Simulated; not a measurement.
CoGe

The calculation's input:

```
crystal:
  lattice:
    - [4.4305128088, 0.0, 0.0]
    - [0.0, 4.4305128088, 0.0]
    - [0.0, 0.0, 4.4305128088]
  atoms:
    - { symbol: Co, position: [0.1383174428, 0.1383174428, 0.1383174428] }
    - { symbol: Co, position: [0.3616825572, 0.8616825572, 0.6383174428] }
    - { symbol: Co, position: [0.6383174428, 0.3616825572, 0.8616825572] }
    - { symbol: Co, position: [0.8616825572, 0.6383174428, 0.3616825572] }
    - { symbol: Ge, position: [0.8400560721, 0.8400560721, 0.8400560721] }
    - { symbol: Ge, position: [0.6599439279, 0.1599439279, 0.3400560721] }
    - { symbol: Ge, position: [0.3400560721, 0.6599439279, 0.1599439279] }
    - { symbol: Ge, position: [0.1599439279, 0.3400560721, 0.6599439279] }
basis:
  ecutwfc: 420
kpoints:
  mp_grid: { grid: [10, 10, 10] }
hamiltonian:
  xc: pbesol
scf:
  occupations: { method: gaussian, width: 0.15 }
output:
  forces: true
  stress: true
  eigenvalues: true
  write_density: true
  write_potential: true
  elf: true
  volumetric_format: npy
```

Run with:

```sh
dft run input.yaml --threads 2 --pin off --max-ram 5120MiB --backend cpu --events-out ev --progress --plain --runs-dir out
```

Below, planes, directions and counts refer to the conventional cell (a = 4.43 Å, b = 4.43 Å, c = 4.43 Å, α = 90.00°, β = 90.00°, γ = 90.00°).

Space group P2₁3; a structure from a database of computed crystals, not necessarily the ambient phase; changed on purpose from its base cell (strain -0.030 along x and y, -0.030 along z, atoms carried along); not relaxed (largest force 0.4 eV/Å); computed pressure about 23 GPa in this cell; computed without spin polarisation.

These are results of DFT PBEsol, scalar-relativistic, plane waves, PAW, not measurements.

Question: What will maps of the valence pseudo-density and electron localisation function show?

Answer: Co–Ge (2.30 Å): ρ is about 0.51 e/Å³ halfway; the ELF is about 0.40 at the midpoint.
Co–Ge (2.48 Å): ρ at the midpoint is about 0.39 e/Å³; the ELF is about 0.40 at the midpoint.

Question: Metal or insulator at this level of theory?

Answer: It has no gap at the Fermi level at this level of theory.

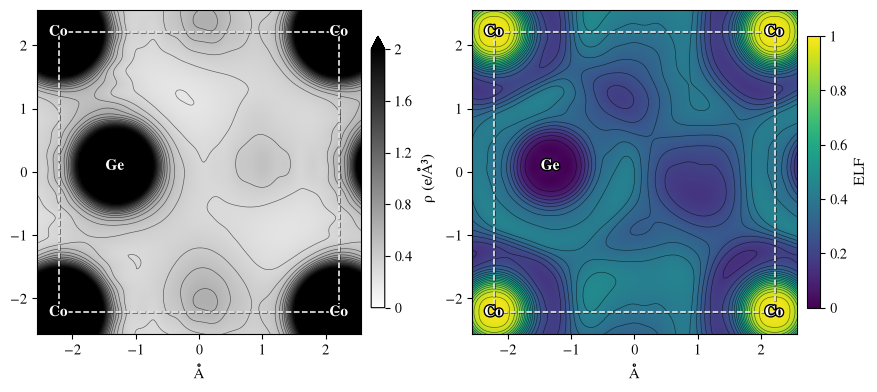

Computed valence pseudo-density and electron localisation function on the (100) plane of the conventional cell, in this order. Atoms just off the plane (Ge, 0.9 Å away) can leave unmarked features too.

Core electrons are frozen (PAW), and the valence fields are smoothed inside the atomic spheres.

Timing: the PBEsol single point behind this (8 atoms in its input) needed 38 s of wall time on 2 threads of Arm Neoverse V1, with a peak memory of 0.64 GiB. The host was shared, and the program was a development build.
